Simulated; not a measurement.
# Geometry relaxation, with input and output: Al$_{12}$SiP$_{12}$H$_{4}$ (part 1 of 3)

System: Al$_{12}$SiP$_{12}$H$_{4}$ (slab, 29 atoms in the cell).
Method: DFT PBE+D3(BJ), scalar-relativistic, plane waves, PAW, no spin polarisation.

The structure derives from an entry of the Crystallography Open Database. The input holds or restrains some coordinates. Forces given for the steps count only the free coordinates. It belongs to a series of runs on one base structure; here: 1 SiH4 a cell, flat, over a top Al site.

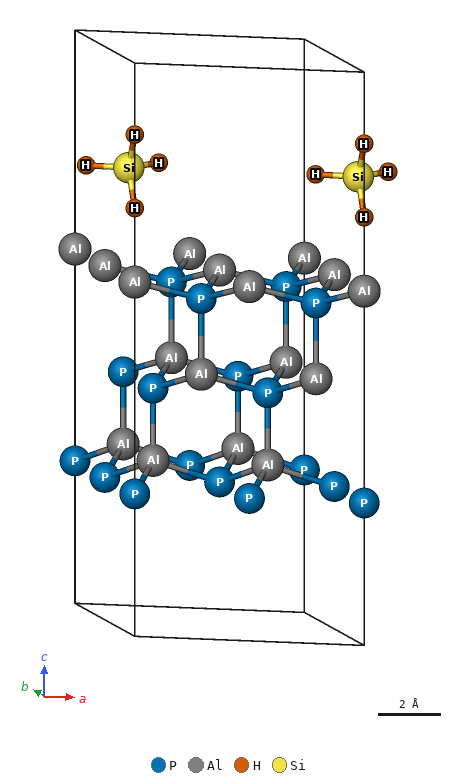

The structure as given in the input (ball-and-stick view of the cell of the calculation, with the vacuum cut short, seen slightly off an axis). An atom can appear more than once, as a periodic image.

Input file:
```yaml
crystal:
  lattice:
    - [7.7102570176, 0.0, 0.0]
    - [-3.8551285088, 6.6772784469, 0.0]
    - [0.0, 0.0, 27.4911233045]
  atoms:
    - { symbol: P, position: [0.5, 0.0, 0.2910030234] }
    - { symbol: P, position: [0.5, 0.5, 0.2910030234] }
    - { symbol: P, position: [0.0, 0.0, 0.2910030234] }
    - { symbol: P, position: [0.0, 0.5, 0.2910030234] }
    - { symbol: Al, position: [0.1666666667, 0.8333333333, 0.3196277109] }
    - { symbol: Al, position: [0.1666666667, 0.3333333333, 0.3196277109] }
    - { symbol: Al, position: [0.6666666667, 0.8333333333, 0.3196277109] }
    - { symbol: Al, position: [0.6666666667, 0.3333333333, 0.3196277109] }
    - { symbol: P, position: [0.6666666667, 0.8333333333, 0.4055017732] }
    - { symbol: P, position: [0.6666666667, 0.3333333333, 0.4055017732] }
    - { symbol: P, position: [0.1666666667, 0.8333333333, 0.4055017732] }
    - { symbol: P, position: [0.1666666667, 0.3333333333, 0.4055017732] }
    - { symbol: Al, position: [0.3333333333, 0.6666666667, 0.4305721395] }
    - { symbol: Al, position: [0.3333333333, 0.1666666667, 0.4305721395] }
    - { symbol: Al, position: [0.8333333333, 0.6666666667, 0.4305721395] }
    - { symbol: Al, position: [0.8333333333, 0.1666666667, 0.4305721395] }
    - { symbol: P, position: [0.8333333333, 0.6666666667, 0.5206942076] }
    - { symbol: P, position: [0.8333333333, 0.1666666667, 0.5206942076] }
    - { symbol: P, position: [0.3333333333, 0.6666666667, 0.5206942076] }
    - { symbol: P, position: [0.3333333333, 0.1666666667, 0.5206942076] }
    - { symbol: Al, position: [0.5, 0.5, 0.5431715626] }
    - { symbol: Al, position: [0.5, 0.0, 0.5431715626] }
    - { symbol: Al, position: [0.0, 0.5, 0.5431715626] }
    - { symbol: Al, position: [0.0, 0.0, 0.5431715626] }
    - { symbol: H, position: [0.1863310193, 0.3132823215, 0.6750104824] }
    - { symbol: Si, position: [0.0035856471, 0.1133044568, 0.6750104824] }
    - { symbol: H, position: [-0.1767700369, 0.1347095603, 0.6750104824] }
    - { symbol: H, position: [0.0, 0.0, 0.6311999772] }
    - { symbol: H, position: [0.0, 0.0, 0.7188209876] }
basis:
  ecutwfc: 420
kpoints:
  mp_grid: { grid: [3, 3, 1] }
hamiltonian:
  xc: pbe
  dispersion: d3bj
scf:
  occupations: { method: gaussian, width: 0.05 }
output:
  forces: true
  eigenvalues: true
  write_density: true
  write_potential: true
  elf: true
  volumetric_format: npy
relax:
  adjacent_minimum: "off"
  f_tol: 0.04
  max_steps: 100
  constraints: [{ sites: [0, 1, 2, 3, 4, 5, 6, 7, 8, 9, 10, 11] }]
efield:
  axis: 3
  dipole_correction: true
  ramp_width: 0.04
```

Launch command:
```bash
dft run input.yaml --threads 2 --pin off --max-ram 6144MiB --backend cpu --events-out ev --progress --plain --runs-dir out
```

What the program printed:
```
Engine: dft, aarch64-unknown-linux-gnu
Pseudopotentials: kind: paw
Pseudopotential: P, paw, valence charge 5, recommended cutoff 420 eV (normal), P.paw
Pseudopotential: Al, paw, valence charge 3, recommended cutoff 420 eV (normal), Al.paw
Pseudopotential: H, paw, valence charge 1, recommended cutoff 420 eV (normal), H.paw
Pseudopotential: Si, paw, valence charge 4, recommended cutoff 420 eV (normal), Si.paw
Functional definition: PBE
  parameter kappa = 0.804
  parameter beta = 0.06672455060314922
  exchange = pbe_x(kappa = kappa, mu = beta*pi^2/3)
  correlation = pbe_c(beta = beta)
Crystal: 29 atoms, lattice volume = 1415.340 Å³
Basis set: ecut = 420 eV, 27637 PW (Γ), exchange–correlation on 108×108×384 points (8 copies of the dense FFT grid, shifted against one another)
Bands: 81, of which v1, the nominal top of the filled ones, is band 52 counted from 1 (51 counted from 0)
Symmetry: 1 space group operations
Space group: P1 (ITA 1), of the structure as read, at distance tolerance 1.1e-4 Å
k-points: 5 of 9 (time reversal used)
Non-local potential: P, projectors of the file, l = 0: 2, l = 1: 2, l = 2: 2
Non-local potential: Al, projectors of the file, l = 0: 2, l = 1: 2, l = 2: 1
Non-local potential: H, projectors of the file, l = 0: 2, l = 1: 1
Non-local potential: Si, projectors of the file, l = 0: 2, l = 1: 2, l = 2: 2
PAW form: soft (Blöchl's): semilocal exchange-correlation on the pseudo side does not see the compensation charge
PAW one-centre angular grid: P, 110 points (default); XC on 64 Gauss nodes
PAW one-centre angular grid: Al, 110 points (default); XC on 64 Gauss nodes
PAW one-centre angular grid: H, 110 points (default); XC on 64 Gauss nodes
PAW one-centre angular grid: Si, 110 points (default); XC on 64 Gauss nodes
Initial density: superposition of atomic densities (neutral atoms: chi_scale 0, normalization atom), corrected by the library's trained network
Initial wavefunctions: pseudopotential atomic-orbital guess
Functional: x = pbe(κ = 0.804, μ = 0.2195149727645171), c = pbe(β = 0.06672455060314922)
SCF iter   1: F=—  HF=-16228.286888 eV  |F-HF|=—  |Δ(HF+E_count)|=         —  Δρ=2.54e-3  dr2=2.91e0  ethr=1.77e-3  p=0.709 e·Å  D=9.06e-2 V/Å  ΔV_dip=-2.49 eV  dr2_dipole=1.52e0  V_vac-E_F(+/−)=3.73/6.22 eV  ⟨swp⟩=8.8  Hψ=2436  notcnv=0  defer=67
efield: sawtooth ramp at fractional position 0.9849 (placed from the atoms, in the widest stretch of the axis that holds none; the zero of the levels goes with the place), width 0.0400; the density the first Hamiltonian is built on has a dipole p = 0.709 e·Å; the dipole correction subtracts the counter field D = 9.06e-2 V/Å, which shifts the + side's vacuum level by -2.49 eV against the − side's; the planar-averaged density in the ramp window peaks in size at 2.2e-5 e/Å³
preconditioner: auto → LDOS  [metal: Δε(μ)=0.045 eV  Ē_g=8.026 eV  σ=0.050 eV  W_gap=0.48  n_scr=122 (ndim 8)  ℏωp=10.1 eV  f_vac=0.540  D(μ)=8.01/eV (n_scr^D=26)  β→1.0]
SCF iter   2: F=—  HF=-16228.360600 eV  |F-HF|=—  |Δ(HF+E_count)|=   7.37e-2  Δρ=7.16e-3  dr2=1.49e1  ethr=1.77e-3  p=1.083 e·Å  D=1.38e-1 V/Å  ΔV_dip=-3.81 eV  dr2_dipole=7.26e0  V_vac-E_F(+/−)=2.65/6.46 eV  ⟨swp⟩=3.0  Hψ=696  notcnv=0  defer=105  recentre
SCF iter   3: F=—  HF=-16228.180581 eV  |F-HF|=—  |Δ(HF+E_count)|=   1.80e-1  Δρ=1.29e-3  dr2=7.16e-1  ethr=1.77e-3  p=0.823 e·Å  D=1.05e-1 V/Å  ΔV_dip=-2.89 eV  dr2_dipole=3.86e-1  V_vac-E_F(+/−)=3.34/6.23 eV  ⟨swp⟩=2.8  Hψ=500  notcnv=0  defer=75
SCF iter   4: F=—  HF=-16228.140227 eV  |F-HF|=—  |Δ(HF+E_count)|=   4.04e-2  Δρ=3.25e-4  dr2=6.90e-3  ethr=6.89e-4  p=0.952 e·Å  D=1.22e-1 V/Å  ΔV_dip=-3.35 eV  dr2_dipole=2.00e-3  V_vac-E_F(+/−)=2.94/6.28 eV  ⟨swp⟩=3.0  Hψ=397  notcnv=0  defer=97
SCF iter   5: F=—  HF=-16228.139315 eV  |F-HF|=—  |Δ(HF+E_count)|=   9.12e-4  Δρ=2.62e-4  dr2=1.22e-2  ethr=6.64e-6  p=0.971 e·Å  D=1.24e-1 V/Å  ΔV_dip=-3.41 eV  dr2_dipole=5.88e-3  V_vac-E_F(+/−)=2.86/6.28 eV  ⟨swp⟩=2.0  Hψ=706  notcnv=0  defer=99
SCF iter   6: F=—  HF=-16228.139300 eV  |F-HF|=—  |Δ(HF+E_count)|=   1.51e-5  Δρ=6.80e-5  dr2=5.38e-4  ethr=6.64e-6  p=0.964 e·Å  D=1.23e-1 V/Å  ΔV_dip=-3.39 eV  dr2_dipole=1.97e-4  V_vac-E_F(+/−)=2.88/6.27 eV  ⟨swp⟩=1.0  Hψ=299  notcnv=0  defer=99
SCF iter   7: F=—  HF=-16228.139333 eV  |F-HF|=—  |Δ(HF+E_count)|=   3.24e-5  Δρ=2.16e-5  dr2=4.37e-5  ethr=3.85e-8  p=0.962 e·Å  D=1.23e-1 V/Å  ΔV_dip=-3.38 eV  dr2_dipole=2.11e-5  V_vac-E_F(+/−)=2.88/6.26 eV  ⟨swp⟩=36.8  Hψ=6207  notcnv=0
SCF iter   8: F=-16228.139315 eV  HF=-16228.139333 eV  |F-HF|=1.81e-5  |Δ(HF+E_count)|=   7.81e-7  Δρ=1.30e-5  dr2=1.56e-5  ethr=3.85e-8  p=0.963 e·Å  D=1.23e-1 V/Å  ΔV_dip=-3.38 eV  dr2_dipole=5.22e-6  V_vac-E_F(+/−)=2.88/6.26 eV  ⟨swp⟩=20.0  Hψ=3990  notcnv=0
SCF 1 converged in 8 iterations: F = -16228.139315 eV  dr2 = 1.56e-5
  Residual-converged pass: ⟨swp⟩=1.0  Hψ=425  notcnv=0  max |occ|·‖R‖ = 7.0e-9 eV (tolerance 1.0e-8 eV)  dr2=1.56e-5  dr2_onsite=8.16e-8  max |Δocc| = 1.5e-10
  greatest PAW one-centre occupation: 0.798 electrons in one spin orbital (limit 2), on the P atom at site 2 (counted from 0), in its partial waves of l = 0
relax step   1: F+E_penalty+E_count = -16228.13931525 eV  Δ(F+E_penalty+E_count) = +0.000e0 eV  max|allowed force component| = 5.686e-1 eV/Å  Δτ_max = 0.0000 Å  (8 SCF iters, dr2 threshold 4.00e-5 eV, accepted)
Initial density: handed on by an earlier stage of this run
Initial wavefunctions: those handed on with the density
iter 1 solved again at ethr=4.22e-4 eV; its pass at ethr=3.10e-3 eV (dr2=4.38e-1 eV) is discarded
SCF iter   1: F=—  HF=-16228.276842 eV  |F-HF|=—  |Δ(HF+E_count)|=         —  Δρ=6.38e-3  dr2=4.59e-1  ethr=4.22e-4  p=0.963 e·Å  D=1.23e-1 V/Å  ΔV_dip=-3.38 eV  dr2_dipole=1.28e-2  V_vac-E_F(+/−)=2.88/6.27 eV  ⟨swp⟩=1.6  Hψ=1503  notcnv=0  defer=102
efield: sawtooth ramp at fractional position 0.9849 (handed on by an earlier solve), width 0.0400; the density the first Hamiltonian is built on has a dipole p = 0.963 e·Å; the dipole correction subtracts the counter field D = 1.23e-1 V/Å, which shifts the + side's vacuum level by -3.38 eV against the − side's; the planar-averaged density in the ramp window peaks in size at 2.7e-7 e/Å³
preconditioner: auto → LDOS  [insulator: Δε(μ)=0.076 eV  Ē_g=7.930 eV  σ=0.050 eV  W_gap=0.72  n_scr=122 (ndim 8)  ℏωp=10.1 eV  f_vac=0.541  D(μ)=4.07/eV (n_scr^D=6)  ε∞_Penn≈2.6  β→1.0]
SCF iter   2: F=—  HF=-16228.214490 eV  |F-HF|=—  |Δ(HF+E_count)|=   6.24e-2  Δρ=1.27e-3  dr2=1.76e-1  ethr=4.22e-4  p=0.999 e·Å  D=1.28e-1 V/Å  ΔV_dip=-3.51 eV  dr2_dipole=5.98e-2  V_vac-E_F(+/−)=2.72/6.23 eV  ⟨swp⟩=3.4  Hψ=593  notcnv=0  defer=102
SCF iter   3: F=—  HF=-16228.201526 eV  |F-HF|=—  |Δ(HF+E_count)|=   1.30e-2  Δρ=3.74e-4  dr2=2.02e-2  ethr=1.70e-4  p=0.982 e·Å  D=1.26e-1 V/Å  ΔV_dip=-3.45 eV  dr2_dipole=6.29e-3  V_vac-E_F(+/−)=2.82/6.27 eV  ⟨swp⟩=2.2  Hψ=544  notcnv=0  defer=106
SCF iter   4: F=—  HF=-16228.201043 eV  |F-HF|=—  |Δ(HF+E_count)|=   4.83e-4  Δρ=1.48e-4  dr2=1.44e-3  ethr=1.95e-5  p=0.981 e·Å  D=1.25e-1 V/Å  ΔV_dip=-3.45 eV  dr2_dipole=1.55e-4  V_vac-E_F(+/−)=2.81/6.26 eV  ⟨swp⟩=1.0  Hψ=334  notcnv=0  defer=106
SCF iter   5: F=—  HF=-16228.200614 eV  |F-HF|=—  |Δ(HF+E_count)|=   4.29e-4  Δρ=6.69e-5  dr2=7.59e-4  ethr=1.38e-6  p=0.987 e·Å  D=1.26e-1 V/Å  ΔV_dip=-3.47 eV  dr2_dipole=2.14e-4  V_vac-E_F(+/−)=2.79/6.26 eV  ⟨swp⟩=2.0  Hψ=611  notcnv=0  defer=106
SCF iter   6: F=—  HF=-16228.200584 eV  |F-HF|=—  |Δ(HF+E_count)|=   2.99e-5  Δρ=2.12e-5  dr2=6.10e-5  ethr=7.29e-7  p=0.988 e·Å  D=1.26e-1 V/Å  ΔV_dip=-3.47 eV  dr2_dipole=1.45e-5  V_vac-E_F(+/−)=2.78/6.26 eV  ⟨swp⟩=1.0  Hψ=299  notcnv=0  defer=106
SCF iter   7: F=-16228.200587 eV  HF=-16228.200588 eV  |F-HF|=8.43e-7  |Δ(HF+E_count)|=   3.92e-6  Δρ=7.86e-6  dr2=1.94e-6  ethr=1.94e-8  p=0.989 e·Å  D=1.26e-1 V/Å  ΔV_dip=-3.48 eV  dr2_dipole=2.06e-7  V_vac-E_F(+/−)=2.78/6.26 eV  ⟨swp⟩=29.0  Hψ=5240  notcnv=0
SCF 2 converged in 7 iterations: F = -16228.200587 eV  dr2 = 1.94e-6
relax step   2: F+E_penalty+E_count = -16228.20058684 eV  Δ(F+E_penalty+E_count) = -6.127e-2 eV  max|allowed force component| = 2.978e-1 eV/Å  Δτ_max = 0.1943 Å  (7 SCF iters, dr2 threshold 2.02e-5 eV, accepted)
[... from here on the SCF iterations and repeated set-up lines of each step are left out, up to the last step ...]
SCF 3 converged in 8 iterations: F = -16228.269584 eV  dr2 = 1.06e-6
relax step   3: F+E_penalty+E_count = -16228.26958441 eV  Δ(F+E_penalty+E_count) = -6.900e-2 eV  max|allowed force component| = 2.288e-1 eV/Å  Δτ_max = 0.1961 Å  (8 SCF iters, dr2 threshold 5.54e-6 eV, accepted)
SCF 4 converged in 7 iterations: F = -16228.308986 eV  dr2 = 4.25e-6
relax step   4: F+E_penalty+E_count = -16228.30898552 eV  Δ(F+E_penalty+E_count) = -3.940e-2 eV  max|allowed force component| = 1.898e-1 eV/Å  Δτ_max = 0.1941 Å  (7 SCF iters, dr2 threshold 1.44e-5 eV, accepted)
SCF 5 converged in 8 iterations: F = -16228.336855 eV  dr2 = 9.72e-6
relax step   5: F+E_penalty+E_count = -16228.33685456 eV  Δ(F+E_penalty+E_count) = -2.787e-2 eV  max|allowed force component| = 1.642e-1 eV/Å  Δτ_max = 0.1968 Å  (8 SCF iters, dr2 threshold 2.13e-5 eV, accepted)
SCF 6 converged in 10 iterations: F = -16228.394452 eV  dr2 = 3.76e-6
relax step   6: F+E_penalty+E_count = -16228.39445210 eV  Δ(F+E_penalty+E_count) = -5.760e-2 eV  max|allowed force component| = 3.105e-1 eV/Å  Δτ_max = 0.1955 Å  (10 SCF iters, dr2 threshold 1.85e-5 eV, accepted)
SCF 7 converged in 8 iterations: F = -16228.480815 eV  dr2 = 6.67e-5
relax step   7: F+E_penalty+E_count = -16228.48081460 eV  Δ(F+E_penalty+E_count) = -8.636e-2 eV  max|allowed force component| = 3.517e-1 eV/Å  Δτ_max = 0.1906 Å  (8 SCF iters, dr2 threshold 7.22e-5 eV, accepted)
SCF 8 converged in 8 iterations: F = -16228.608969 eV  dr2 = 3.68e-5
relax step   8: F+E_penalty+E_count = -16228.60896909 eV  Δ(F+E_penalty+E_count) = -1.282e-1 eV  max|allowed force component| = 3.935e-1 eV/Å  Δτ_max = 0.1945 Å  (8 SCF iters, dr2 threshold 1.00e-4 eV, accepted)
SCF 9 converged in 7 iterations: F = -16228.690560 eV  dr2 = 9.86e-5
relax step   9: F+E_penalty+E_count = -16228.69056008 eV  Δ(F+E_penalty+E_count) = -8.159e-2 eV  max|allowed force component| = 2.328e-1 eV/Å  Δτ_max = 0.1949 Å  (7 SCF iters, dr2 threshold 1.00e-4 eV, accepted)
SCF 10 converged in 9 iterations: F = -16228.722299 eV  dr2 = 7.49e-6
relax step  10: F+E_penalty+E_count = -16228.72229867 eV  Δ(F+E_penalty+E_count) = -3.174e-2 eV  max|allowed force component| = 2.025e-1 eV/Å  Δτ_max = 0.2000 Å  (9 SCF iters, dr2 threshold 1.90e-5 eV, accepted)
SCF 11 converged in 9 iterations: F = -16228.682598 eV  dr2 = 5.73e-6
relax step  11: F+E_penalty+E_count = -16228.68259839 eV  Δ(F+E_penalty+E_count) = +3.970e-2 eV  max|allowed force component| = 2.897e-1 eV/Å  Δτ_max = 0.1447 Å  (9 SCF iters, dr2 threshold 1.43e-5 eV, rejected (line search))
SCF 12 converged in 13 iterations: F = -16228.732554 eV  dr2 = 3.79e-8
relax step  12: F+E_penalty+E_count = -16228.73255444 eV  Δ(F+E_penalty+E_count) = -1.026e-2 eV  max|allowed force component| = 5.949e-2 eV/Å  Δτ_max = 0.0723 Å  (13 SCF iters, accepted)
SCF 13 converged in 10 iterations: F = -16228.734831 eV  dr2 = 9.70e-8
relax step  13: F+E_penalty+E_count = -16228.73483090 eV  Δ(F+E_penalty+E_count) = -2.276e-3 eV  max|allowed force component| = 4.207e-2 eV/Å  Δτ_max = 0.0946 Å  (10 SCF iters, accepted)
SCF 14 converged in 10 iterations: F = -16228.736347 eV  dr2 = 6.13e-8
relax step  14: F+E_penalty+E_count = -16228.73634680 eV  Δ(F+E_penalty+E_count) = -1.516e-3 eV  max|allowed force component| = 3.575e-2 eV/Å  Δτ_max = 0.0744 Å  (10 SCF iters, accepted)
SCF 15 converged in 8 iterations: F = -16228.737173 eV  dr2 = 7.37e-8
relax step  15: F+E_penalty+E_count = -16228.73717286 eV  Δ(F+E_penalty+E_count) = -8.261e-4 eV  max|allowed force component| = 3.603e-2 eV/Å  Δτ_max = 0.0614 Å  (8 SCF iters, accepted)
SCF 16 converged in 9 iterations: F = -16228.738611 eV  dr2 = 4.00e-8
relax step  16: F+E_penalty+E_count = -16228.73861123 eV  Δ(F+E_penalty+E_count) = -1.438e-3 eV  max|allowed force component| = 1.014e-1 eV/Å  Δτ_max = 0.1957 Å  (9 SCF iters, accepted)
SCF 17 converged in 4 iterations: F = -16228.739613 eV  dr2 = 2.55e-6
relax step  17: F+E_penalty+E_count = -16228.73961293 eV  Δ(F+E_penalty+E_count) = -1.002e-3 eV  max|allowed force component| = 9.686e-2 eV/Å  Δτ_max = 0.0639 Å  (4 SCF iters, dr2 threshold 1.03e-5 eV, accepted)
SCF 18 converged in 7 iterations: F = -16228.742106 eV  dr2 = 9.76e-7
relax step  18: F+E_penalty+E_count = -16228.74210644 eV  Δ(F+E_penalty+E_count) = -2.494e-3 eV  max|allowed force component| = 1.368e-1 eV/Å  Δτ_max = 0.1964 Å  (7 SCF iters, dr2 threshold 8.56e-6 eV, accepted)
SCF 19 converged in 5 iterations: F = -16228.743244 eV  dr2 = 1.13e-5
relax step  19: F+E_penalty+E_count = -16228.74324420 eV  Δ(F+E_penalty+E_count) = -1.138e-3 eV  max|allowed force component| = 2.004e-1 eV/Å  Δτ_max = 0.1611 Å  (5 SCF iters, dr2 threshold 1.71e-5 eV, accepted)
SCF 20 converged in 4 iterations: F = -16228.745873 eV  dr2 = 4.47e-6
relax step  20: F+E_penalty+E_count = -16228.74587280 eV  Δ(F+E_penalty+E_count) = -2.629e-3 eV  max|allowed force component| = 1.561e-1 eV/Å  Δτ_max = 0.0559 Å  (4 SCF iters, dr2 threshold 4.01e-5 eV, accepted)
SCF 21 converged in 5 iterations: F = -16228.751449 eV  dr2 = 1.14e-5
relax step  21: F+E_penalty+E_count = -16228.75144949 eV  Δ(F+E_penalty+E_count) = -5.577e-3 eV  max|allowed force component| = 7.817e-2 eV/Å  Δτ_max = 0.1785 Å  (5 SCF iters, dr2 threshold 1.48e-5 eV, accepted)
SCF 22 converged in 11 iterations: F = -16228.756893 eV  dr2 = 2.83e-8
relax step  22: F+E_penalty+E_count = -16228.75689276 eV  Δ(F+E_penalty+E_count) = -5.443e-3 eV  max|allowed force component| = 1.298e-1 eV/Å  Δτ_max = 0.1951 Å  (11 SCF iters, accepted)
SCF 23 converged in 7 iterations: F = -16228.761419 eV  dr2 = 2.20e-6
relax step  23: F+E_penalty+E_count = -16228.76141908 eV  Δ(F+E_penalty+E_count) = -4.526e-3 eV  max|allowed force component| = 2.024e-1 eV/Å  Δτ_max = 0.1950 Å  (7 SCF iters, dr2 threshold 4.23e-6 eV, accepted)
SCF 24 converged in 5 iterations: F = -16228.768148 eV  dr2 = 1.37e-5
relax step  24: F+E_penalty+E_count = -16228.76814802 eV  Δ(F+E_penalty+E_count) = -6.729e-3 eV  max|allowed force component| = 1.888e-1 eV/Å  Δτ_max = 0.1446 Å  (5 SCF iters, dr2 threshold 4.10e-5 eV, accepted)
SCF 25 converged in 6 iterations: F = -16228.779103 eV  dr2 = 1.61e-5
relax step  25: F+E_penalty+E_count = -16228.77910294 eV  Δ(F+E_penalty+E_count) = -1.095e-2 eV  max|allowed force component| = 1.262e-1 eV/Å  Δτ_max = 0.1952 Å  (6 SCF iters, dr2 threshold 3.10e-5 eV, accepted)
SCF 26 converged in 7 iterations: F = -16228.787948 eV  dr2 = 4.56e-6
relax step  26: F+E_penalty+E_count = -16228.78794845 eV  Δ(F+E_penalty+E_count) = -8.846e-3 eV  max|allowed force component| = 9.856e-2 eV/Å  Δτ_max = 0.1946 Å  (7 SCF iters, dr2 threshold 7.13e-6 eV, accepted)
SCF 27 converged in 8 iterations: F = -16228.794058 eV  dr2 = 1.29e-6
relax step  27: F+E_penalty+E_count = -16228.79405798 eV  Δ(F+E_penalty+E_count) = -6.110e-3 eV  max|allowed force component| = 1.404e-1 eV/Å  Δτ_max = 0.1950 Å  (8 SCF iters, dr2 threshold 4.34e-6 eV, accepted)
SCF 28 converged in 6 iterations: F = -16228.796984 eV  dr2 = 4.61e-6
relax step  28: F+E_penalty+E_count = -16228.79698411 eV  Δ(F+E_penalty+E_count) = -2.926e-3 eV  max|allowed force component| = 1.451e-1 eV/Å  Δτ_max = 0.1610 Å  (6 SCF iters, dr2 threshold 1.20e-5 eV, accepted)
SCF 29 converged in 4 iterations: F = -16228.799757 eV  dr2 = 1.81e-5
relax step  29: F+E_penalty+E_count = -16228.79975750 eV  Δ(F+E_penalty+E_count) = -2.773e-3 eV  max|allowed force component| = 6.443e-2 eV/Å  Δτ_max = 0.0900 Å  (4 SCF iters, dr2 threshold 2.11e-5 eV, accepted)
SCF 30 converged in 10 iterations: F = -16228.800905 eV  dr2 = 7.76e-8
relax step  30: F+E_penalty+E_count = -16228.80090507 eV  Δ(F+E_penalty+E_count) = -1.148e-3 eV  max|allowed force component| = 3.015e-2 eV/Å  Δτ_max = 0.0781 Å  (10 SCF iters, accepted)
```

Run time: the PBE+D3(BJ) relaxation behind this (29 atoms in its input) needed 27 min (wall time) on 2 threads of Arm Neoverse V1, with a peak memory of 2 GiB. The host was shared, so the time is rough. The program was a development build.
